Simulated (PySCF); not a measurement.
Run report: Ag, band-structure run

- system: Ag (Fm-3m, 1 atom in the cell)
- method: Kohn-Sham DFT of a periodic cell in Gaussian orbitals, r2SCAN, DZVP-MOLOPT-SR/GTH-PBE, no spin polarisation (PySCF 2.14.0)

The structure derives from an entry of the Crystallography Open Database.

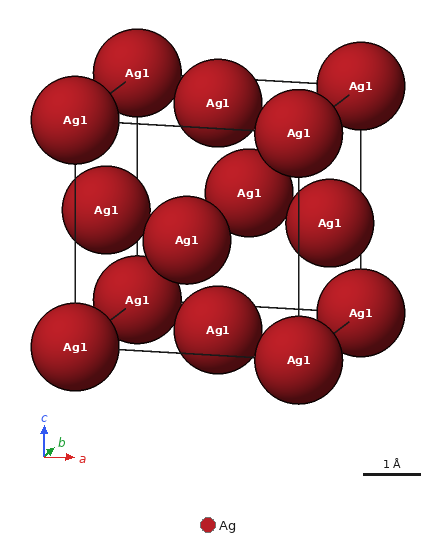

**Figure 1.** The structure (spheres-only view of the cell 4 times as large as that of the calculation, set on its symmetry axes, seen slightly off an axis; atoms are numbered from 1 in the order of the input). An atom can appear more than once, as a periodic image.

### The input
```python
import json
import numpy as np
from pyscf.pbc import gto, scf, dft, df

cell = gto.Cell()
cell.basis = 'DZVP-MOLOPT-SR-GTH-q11'
cell.pseudo = 'GTH-PBE-q11'
cell.fromfile('Ag.cif')
cell.ke_cutoff = 77  # hartree
cell.exp_to_discard = 0.02
cell.precision = 1e-08
cell.space_group_symmetry = True
cell.symmorphic = False
cell.max_memory = 5880  # MB
cell.verbose = 4
cell.build()

res = {}
kpts = cell.make_kpts([6, 6, 6], space_group_symmetry=True, time_reversal_symmetry=True)
cell.space_group_symmetry = False  # the mesh holds the operations; no search on the supercells of the integral code
mf = dft.KRKS(cell, kpts, xc='r2scan')
mf = mf.multigrid_numint()
mf = mf.smearing(sigma=0.00183747, method='fermi')  # hartree
mf.conv_tol = 1e-07
mf.max_cycle = 60

mf.kernel()
res.update(converged=bool(mf.converged), e_tot=mf.e_tot, nelec=cell.nelectron, nao=cell.nao, mesh=list(map(int, cell.mesh)), a=cell.lattice_vectors().tolist(), coords=cell.atom_coords().tolist(),
           mo_energy=[np.real(x).tolist() for x in mf.mo_energy], mo_occ=[np.real(x).tolist() for x in mf.mo_occ])
res.update(e_free=mf.e_free, e_zero=mf.e_zero)
res.update(kpts=kpts.kpts_scaled_ibz.tolist(), weights=kpts.weights_ibz.tolist())
res['parts'] = {k: float(np.real(v)) for k, v in mf.scf_summary.items() if np.isscalar(v)}
json.dump(res, open('results.json', 'w'))
if not mf.converged:
    raise SystemExit('SCF not converged')

print('levels (eV)')
for i, kp in enumerate(res['kpts'][:40]):
    print('k %7.4f %7.4f %7.4f  ' % tuple(kp), ' '.join('%.3f' % (x * 27.211386) for x in res['mo_energy'][i][:11]))

mf = mf.to_khf()  # unfold to the whole mesh
kpts = mf.kpts
# Mulliken populations
dm, s = np.asarray(mf.make_rdm1()), np.asarray(mf.get_ovlp())
sites = cell.aoslice_by_atom()[:, 2:]
tot = np.einsum('kij,kji->i', dm, s).real / len(kpts)
res['mulliken'] = [cell.atom_charge(i) - tot[a0:a1].sum() for i, (a0, a1) in enumerate(sites)]
print('Mulliken charges', np.round(res['mulliken'], 5))

scaled = np.array([[0.0, 0.0, 0.0], [0.1, 0.0, 0.1], [0.2, 0.0, 0.2], [0.3, 0.0, 0.3], [0.4, 0.0, 0.4], [0.5, 0.0, 0.5], [0.5, 0.125, 0.625], [0.5, 0.25, 0.75], [0.375, 0.375, 0.75], [0.3125, 0.3125, 0.625], [0.25, 0.25, 0.5], [0.1875, 0.1875, 0.375], [0.125, 0.125, 0.25], [0.0625, 0.0625, 0.125], [0.0, 0.0, 0.0], [0.1, 0.1, 0.1], [0.2, 0.2, 0.2], [0.3, 0.3, 0.3], [0.4, 0.4, 0.4], [0.5, 0.5, 0.5], [0.53125, 0.4375, 0.53125], [0.5625, 0.375, 0.5625], [0.59375, 0.3125, 0.59375], [0.625, 0.25, 0.625], [0.5625, 0.25, 0.6875], [0.5, 0.25, 0.75], [0.5, 0.3, 0.7], [0.5, 0.35, 0.65], [0.5, 0.4, 0.6], [0.5, 0.45, 0.55], [0.5, 0.5, 0.5], [0.475, 0.475, 0.55], [0.45, 0.45, 0.6], [0.425, 0.425, 0.65], [0.4, 0.4, 0.7], [0.375, 0.375, 0.75], [0.625, 0.25, 0.625], [0.583333, 0.166667, 0.583333], [0.541667, 0.083333, 0.541667], [0.5, 0.0, 0.5]])  # GXWKGLUWLK,UX
e_kn = mf.get_bands(cell.get_abs_kpts(scaled))[0]
res.update(band_k=np.asarray(scaled).tolist(), bands=np.asarray(e_kn).real.tolist())
for kp, e in zip(scaled, np.asarray(e_kn).real):
    print('k %7.4f %7.4f %7.4f  ' % tuple(kp), ' '.join('%8.3f' % (x * 27.211386) for x in e[:12]))
res['done'] = True
json.dump(res, open('results.json', 'w'))
```

### File Ag.cif
```
data_Ag
_cell_length_a 2.88888475
_cell_length_b 2.88888475
_cell_length_c 2.88888475
_cell_angle_alpha 60.00000000
_cell_angle_beta 60.00000000
_cell_angle_gamma 60.00000000
_space_group_name_H-M_alt 'P1'
_space_group_name_Hall 'P 1'
_space_group_IT_number 1
loop_
_space_group_symop_operation_xyz
'x,y,z'
loop_
_atom_site_label
_atom_site_type_symbol
_atom_site_symmetry_multiplicity
_atom_site_Wyckoff_symbol
_atom_site_fract_x
_atom_site_fract_y
_atom_site_fract_z
_atom_site_occupancy
Ag1 Ag 1 a 0.0000000000 0.0000000000 0.0000000000 1
```

Run as:
```bash
OMP_NUM_THREADS=4 python -u run.py > log
```

### What the program printed
```
UserWarning: Electron number 11 and spin 0 are not consistent in cell

  warnings.warn('Electron number %d and spin %d are not consistent '
Discarded 0 diffused primitive functions, 0 contracted functions
time reversal: False
k-points in IBZ                         weights
  0:  0.000000,  0.000000,  0.000000    1/216
  1:  0.500000,  0.500000,  0.000000    3/216
  2:  0.500000,  0.500000,  0.500000    4/216
  3:  0.666667,  0.666667, -0.000000    6/216
  4:  0.666667,  0.666667,  0.333333    12/216
  5:  0.666667,  0.666667,  0.666667    8/216
  6:  0.833333,  0.500000,  0.333333    12/216
  7:  0.833333,  0.500000,  0.500000    24/216
  8:  0.833333,  0.666667,  0.333333    24/216
  9:  0.833333,  0.666667,  0.500000    24/216
 10:  0.833333,  0.833333, -0.000000    6/216
 11:  0.833333,  0.833333,  0.166667    24/216
 12:  0.833333,  0.833333,  0.333333    24/216
 13:  0.833333,  0.833333,  0.500000    24/216
 14:  0.833333,  0.833333,  0.666667    12/216
 15:  0.833333,  0.833333,  0.833333    8/216

******** <class 'pyscf.pbc.scf.smearing.SmearingKsymAdaptedKRKS'> ********
method = SmearingKsymAdaptedKRKS
initial guess = minao
damping factor = 0
level_shift factor = 0
DIIS = <class 'pyscf.scf.diis.CDIIS'>
diis_start_cycle = 1
diis_space = 8
diis_damp = 0
SCF conv_tol = 1e-07
SCF conv_tol_grad = None
SCF max_cycles = 60
direct_scf = True
direct_scf_tol = 1e-13

******** PBC SCF flags ********
N kpts (BZ) = 216
N kpts (IBZ) = 16
Exchange divergence treatment (exxdiv) = ewald
    madelung (= occupied orbital energy shift) = 0.09897623826717969
    Total energy shift due to Ewald probe charge = -1/2 * Nelec*madelung = -0.544369310469
DF object = <pyscf.pbc.df.fft.FFTDF object>
XC functionals = r2scan
small_rho_cutoff = 0
Uniform grid, mesh = [23 23 23]
Set gradient conv threshold to 0.000316228
nelec by numeric integration = 11.0000000000001
init E= -36.5920728686825
    sigma = 0.00183747  Optimized mu = 0.513945497075  entropy = 0.150323142277
nelec by numeric integration = 10.999999999999995
    Total E(T) = -36.5540440065694  Free energy = -36.5543202208336  E0 = -36.5541821137015
cycle= 1 E= -36.5540440065694  delta_E= 0.038  |g|= 0.913  |ddm|= 12.6
    sigma = 0.00183747  Optimized mu = 0.449631100449  entropy = 0.114458982297
nelec by numeric integration = 11.000000000000005
    Total E(T) = -36.5448185189311  Free energy = -36.5450288338773  E0 = -36.5449236764042
cycle= 2 E= -36.5448185189311  delta_E= 0.00923  |g|= 1.06  |ddm|= 22.9
    sigma = 0.00183747  Optimized mu = 0.478828479945  entropy = 0.149086353697
nelec by numeric integration = 10.999999999999996
    Total E(T) = -36.5839446014011  Free energy = -36.5842185431034  E0 = -36.5840815722523
cycle= 3 E= -36.5839446014011  delta_E= -0.0391  |g|= 0.00444  |ddm|= 12.2
    sigma = 0.00183747  Optimized mu = 0.478469844526  entropy = 0.149108338868
nelec by numeric integration = 10.999999999999993
    Total E(T) = -36.5839453634461  Free energy = -36.5842193455456  E0 = -36.5840823544959
cycle= 4 E= -36.5839453634461  delta_E= -7.62e-07  |g|= 0.000212  |ddm|= 0.0512
    sigma = 0.00183747  Optimized mu = 0.478479885332  entropy = 0.14910698263
nelec by numeric integration = 11.000000000000005
    Total E(T) = -36.5839453670099  Free energy = -36.5842193466173  E0 = -36.5840823568136
cycle= 5 E= -36.5839453670099  delta_E= -3.56e-09  |g|= 5.88e-06  |ddm|= 0.00272
    sigma = 0.00183747  Optimized mu = 0.478480295375  entropy = 0.149106882738
nelec by numeric integration = 10.999999999999996
    Total E(T) = -36.5839453671714  Free energy = -36.5842193465952  E0 = -36.5840823568833
Extra cycle  E= -36.5839453671714  delta_E= -1.62e-10  |g|= 7.38e-06  |ddm|= 0.00015
converged SCF energy = -36.5839453671714
levels (eV)
k  0.0000  0.0000  0.0000   5.001 8.420 8.420 8.420 9.450 9.450 34.474 35.823 35.823 35.823 43.809
k  0.5000  0.5000  0.0000   6.638 6.837 10.257 10.583 10.583 14.727 20.031 24.331 24.331 31.908 32.462
k  0.5000  0.5000  0.5000   6.674 8.360 8.360 10.334 10.334 12.701 16.843 32.251 32.251 34.650 40.116
k  0.6667  0.6667 -0.0000   7.005 7.198 9.905 9.905 10.047 10.837 25.925 26.368 26.368 31.906 33.589
k  0.6667  0.6667  0.3333   7.371 7.956 8.631 9.401 10.065 16.391 19.209 20.900 28.072 34.681 47.097
k  0.6667  0.6667  0.6667   6.750 8.507 8.507 9.718 9.928 9.928 21.418 33.303 33.303 35.302 41.094
k  0.8333  0.5000  0.3333   7.177 7.406 9.029 9.708 10.583 17.258 20.094 21.474 22.390 37.259 38.242
k  0.8333  0.5000  0.5000   6.985 7.263 9.523 9.769 10.444 14.471 21.169 22.671 25.819 32.766 37.182
k  0.8333  0.6667  0.3333   7.662 7.733 8.422 9.323 10.313 17.004 17.605 23.692 24.600 36.681 44.775
k  0.8333  0.6667  0.5000   7.636 7.646 8.356 9.648 9.893 12.994 23.046 23.163 26.859 37.185 37.863
k  0.8333  0.8333 -0.0000   6.114 7.986 8.850 8.850 9.090 9.643 31.303 31.303 32.550 36.559 40.871
k  0.8333  0.8333  0.1667   7.126 7.938 8.568 9.002 10.048 10.360 24.152 29.300 30.916 32.948 38.840
k  0.8333  0.8333  0.3333   7.102 8.101 8.791 9.063 10.364 13.792 17.980 27.611 29.365 32.604 44.317
k  0.8333  0.8333  0.5000   7.250 8.201 8.769 8.971 9.835 12.675 19.911 26.224 32.089 33.676 43.107
k  0.8333  0.8333  0.6667   6.948 8.009 8.632 8.977 9.067 10.313 26.467 26.877 36.846 37.518 38.682
k  0.8333  0.8333  0.8333   5.831 8.294 8.600 8.600 9.427 9.427 28.577 35.045 35.045 36.598 44.095
Mulliken charges [-0.]
nelec by numeric integration = 10.999999999999995
k  0.0000  0.0000  0.0000      5.001    8.420    8.420    8.420    9.450    9.450   34.474   35.823   35.823   35.823   43.809   43.809
k  0.1000  0.0000  0.1000      5.426    8.250    8.578    8.578    9.287    9.523   33.369   33.612   33.612   39.027   43.154   45.626
k  0.2000  0.0000  0.2000      6.508    7.828    9.029    9.029    9.052    9.719   30.177   30.177   32.287   33.963   39.124   48.547
k  0.3000  0.0000  0.3000      7.070    7.342    9.677    9.677    9.968   10.065   27.185   27.185   27.682   31.936   34.405   52.791
k  0.4000  0.0000  0.4000      6.797    6.973   10.176   10.307   10.307   12.685   22.769   25.098   25.098   31.897   32.754   50.921
k  0.5000  0.0000  0.5000      6.638    6.837   10.257   10.583   10.583   14.727   20.031   24.331   24.331   31.908   32.462   50.242
k  0.5000  0.1250  0.6250      6.972    7.158    9.541    9.917   10.583   16.324   20.061   22.493   22.963   35.145   36.120   48.441
k  0.5000  0.2500  0.7500      7.426    8.103    8.103    9.452   10.584   19.329   19.329   20.142   21.862   41.507   42.175   42.175
k  0.3750  0.3750  0.7500      7.114    7.552    9.139    9.681   10.282   17.603   18.540   20.540   26.528   34.523   42.003   48.136
k  0.3125  0.3125  0.6250      7.501    8.121    8.428    9.281    9.940   15.368   20.071   21.219   28.961   34.352   46.619   48.400
k  0.2500  0.2500  0.5000      7.753    8.046    8.376    9.048    9.527   12.663   22.799   22.842   32.044   34.195   43.600   45.438
k  0.1875  0.1875  0.3750      7.275    7.978    8.568    9.031    9.107   10.743   25.386   25.836   35.654   36.323   39.720   42.989
k  0.1250  0.1250  0.2500      6.222    8.124    8.684    8.746    9.179    9.747   29.011   29.035   37.017   37.920   40.360   41.742
k  0.0625  0.0625  0.1250      5.333    8.327    8.505    8.532    9.366    9.473   32.506   34.015   35.593   36.499   43.883   44.272
k  0.0000  0.0000  0.0000      5.001    8.420    8.420    8.420    9.450    9.450   34.474   35.823   35.823   35.823   43.809   43.809
k  0.1000  0.1000  0.1000      5.319    8.349    8.505    8.505    9.422    9.422   31.960   35.522   35.522   35.997   44.393   44.393
k  0.2000  0.2000  0.2000      6.130    8.323    8.625    8.625    9.470    9.470   27.017   34.743   34.743   36.545   43.463   43.463
k  0.3000  0.3000  0.3000      6.716    8.555    8.555    9.143    9.792    9.792   22.743   33.672   33.672   35.591   41.562   41.562
k  0.4000  0.4000  0.4000      6.721    8.419    8.419   10.171   10.171   11.123   18.981   32.667   32.667   34.886   40.451   40.451
k  0.5000  0.5000  0.5000      6.674    8.360    8.360   10.334   10.334   12.701   16.843   32.251   32.251   34.650   40.116   40.116
k  0.5312  0.4375  0.5312      6.834    8.260    8.489    9.815   10.313   13.476   16.883   29.918   31.332   33.014   41.528   44.559
k  0.5625  0.3750  0.5625      7.199    8.043    8.843    9.054   10.264   15.018   17.055   26.109   29.566   32.846   44.420   47.907
k  0.5938  0.3125  0.5938      7.302    7.872    8.768    9.315   10.222   16.791   17.496   22.636   27.847   33.857   46.331   46.901
k  0.6250  0.2500  0.6250      7.114    7.552    9.139    9.681   10.282   17.603   18.540   20.540   26.528   34.523   42.003   48.136
k  0.5625  0.2500  0.6875      7.291    7.638    8.752    9.574   10.461   18.059   18.896   20.597   24.061   36.954   41.973   45.848
k  0.5000  0.2500  0.7500      7.426    8.103    8.103    9.452   10.584   19.329   19.329   20.142   21.862   41.507   42.175   42.175
k  0.5000  0.3000  0.7000      7.516    7.956    8.217    9.435   10.446   18.172   18.207   21.945   23.167   38.496   43.527   45.732
k  0.5000  0.3500  0.6500      7.599    7.752    8.564    9.214   10.277   16.420   17.393   24.645   25.369   35.903   44.767   48.040
k  0.5000  0.4000  0.6000      7.168    8.041    8.793    9.143   10.276   14.765   17.017   27.698   27.854   34.140   43.046   48.772
k  0.5000  0.4500  0.5500      6.812    8.272    8.472    9.875   10.316   13.378   16.877   30.680   30.721   33.399   41.166   44.350
k  0.5000  0.5000  0.5000      6.674    8.360    8.360   10.334   10.334   12.701   16.843   32.251   32.251   34.650   40.116   40.116
k  0.4750  0.4750  0.5500      6.778    8.294    8.443    9.970   10.320   13.228   16.868   30.675   31.630   33.224   41.060   43.510
k  0.4500  0.4500  0.6000      7.049    8.130    8.679    9.337   10.285   14.356   16.963   27.601   30.296   32.760   43.217   46.959
k  0.4250  0.4250  0.6500      7.303    7.975    8.843    9.027   10.243   15.716   17.191   24.667   28.849   33.126   45.548   47.858
k  0.4000  0.4000  0.7000      7.271    7.816    8.814    9.407   10.222   17.141   17.623   22.019   27.543   34.135   45.602   47.240
k  0.3750  0.3750  0.7500      7.114    7.552    9.139    9.681   10.282   17.603   18.540   20.540   26.528   34.523   42.003   48.136
k  0.6250  0.2500  0.6250      7.114    7.552    9.139    9.681   10.282   17.603   18.540   20.540   26.528   34.523   42.003   48.136
k  0.5833  0.1667  0.5833      6.891    7.161    9.742    9.963   10.446   16.206   19.963   21.245   25.344   33.214   36.991   49.162
k  0.5417  0.0833  0.5417      6.714    6.912   10.177   10.317   10.548   15.153   20.033   23.268   24.591   32.327   33.709   49.944
k  0.5000  0.0000  0.5000      6.638    6.837   10.257   10.583   10.583   14.727   20.031   24.331   24.331   31.908   32.462   50.242
```

### Results in brief

- outcome: converged
- space group (tolerance 0.01 Å): Fm-3m (225)
- electrons treated: 11
- free energy: −995.5073 eV
- total energy: −995.4999 eV
- Fermi energy: 13.020 eV
- gap on the k-point mesh: none (metallic)
- hardware: 4 threads of Intel Xeon @ 2.50GHz (Skylake/Cascade Lake), 96 GiB of memory available, shared host
- wall time: 1.9 min (CPU time 6.6 min)
- peak memory: 4.1 GiB
